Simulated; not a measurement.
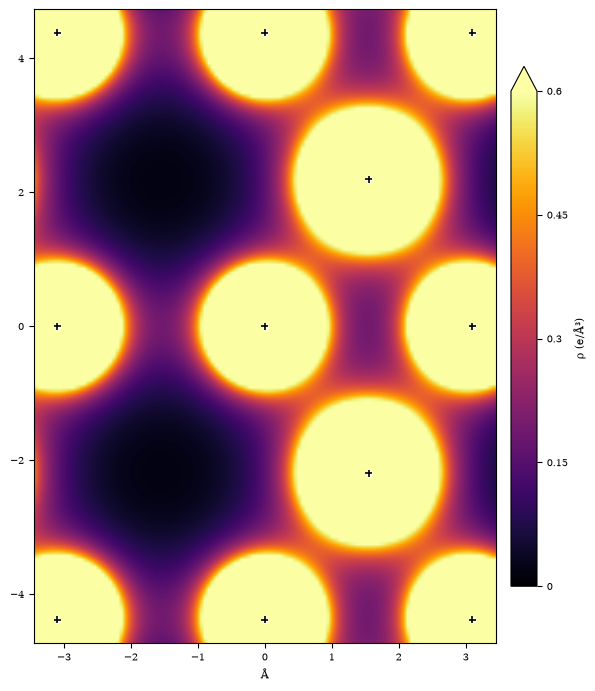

The valence charge density (pseudo) on a plane through atoms (crosses mark nuclei in the plane).

These are results of DFT PBEsol, scalar-relativistic, plane waves, PAW, not measurements.

Candidates:
A. TaN, a = 5.21 Å, b = 5.21 Å, c = 2.90 Å, α = 90.00°, β = 90.00°, γ = 120.00°. Space group P6/mmm.
B. In$_{2}$Pt, a = 6.20 Å, b = 6.20 Å, c = 6.20 Å, α = 90.00°, β = 90.00°, γ = 90.00°. Space group Fm-3m; changed on purpose from its base cell (strained, and its atoms moved where the space group lets them); computed pressure about 11 GPa in this cell.

> Which candidate gave the map?

Candidate B: In$_{2}$Pt on the (011) plane of the conventional cell, which holds In and Pt. In–Pt (2.69 Å): the density is about 0.4 e/Å³ at the midpoint.

Cost: of two timed runs behind this, the shorter needed 3.9 s of wall time and the longer 5.1 min, on one thread of Intel Xeon 6975P-C (Granite Rapids) or Intel Xeon at 2.5 GHz (Skylake/Cascade Lake). Shared hosts; development build.
